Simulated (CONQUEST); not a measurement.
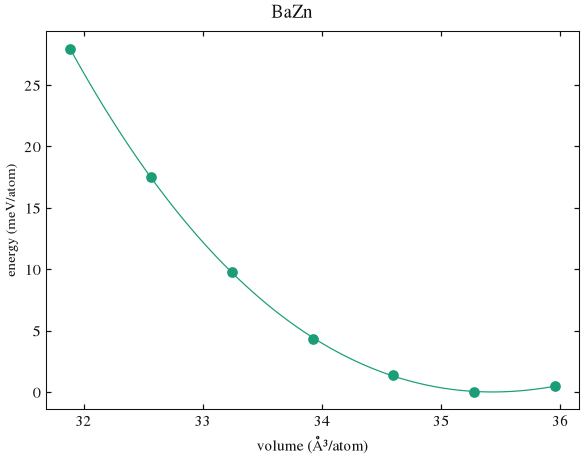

Plotted: energy against volume for BaZn, space group Pm-3m (No. 221).

Structure:
```
CELL_PARAMETERS angstrom
4.07851 0.00000 0.00000
0.00000 4.07851 0.00000
0.00000 0.00000 4.07851
ATOMIC_POSITIONS crystal
Ba 0.00000 0.00000 0.00000
Zn 0.50000 0.50000 0.50000
```

Calculation (CONQUEST 1.3): DFT in numerical atomic orbitals with pseudopotentials, no spin polarisation; energies at scaled volumes of the given cell, shape and fractions fixed, counted from the fit's minimum, third-order Birch-Murnaghan fit. Level: PBE.

```
         setting                            value
          k mesh                            7×7×7
     occupations                      Fermi–Dirac
  smearing width                          0.05 eV
      potentials                PseudoDojo NC PBE
program settings  basis DZP, grid points 40,40,40
```

This calculation gives: equilibrium volume 35.43 Å³/atom and bulk modulus 20.1 GPa.

Now Zn is replaced by Hg on all its sites, which gives BaHg in the same structure. Predict the effect.

The equilibrium volume rises from 35.43 to 38.14 Å³/atom (+7.6 %) and the bulk modulus rises from 20.1 to 23.0 GPa (+14 %).

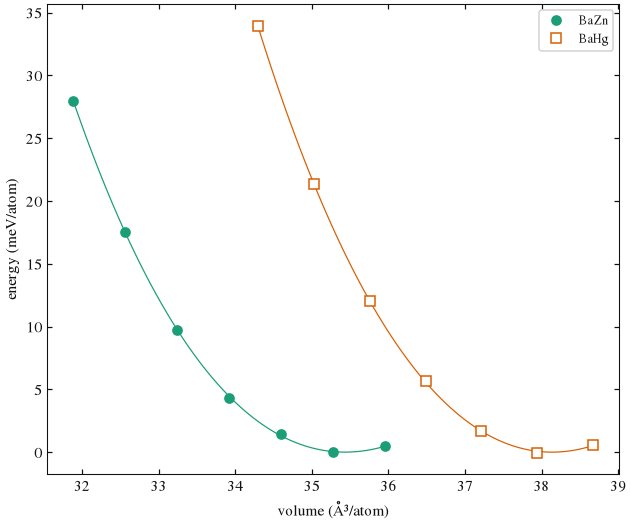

The two results together.

For BaHg, limits of the calculation: spin-orbit coupling left out, heavy elements.

V0 and the bulk modulus come from third-order Birch–Murnaghan fits.

Of two timed runs behind this (PBE equation of state), the shorter needed 4.1 min of wall time and the longer 4.9 min, on one thread of AMD EPYC 9R45 (Zen 5) or Intel Xeon Platinum 8488C (Sapphire Rapids). The hosts were shared with other jobs, which can slow a run.
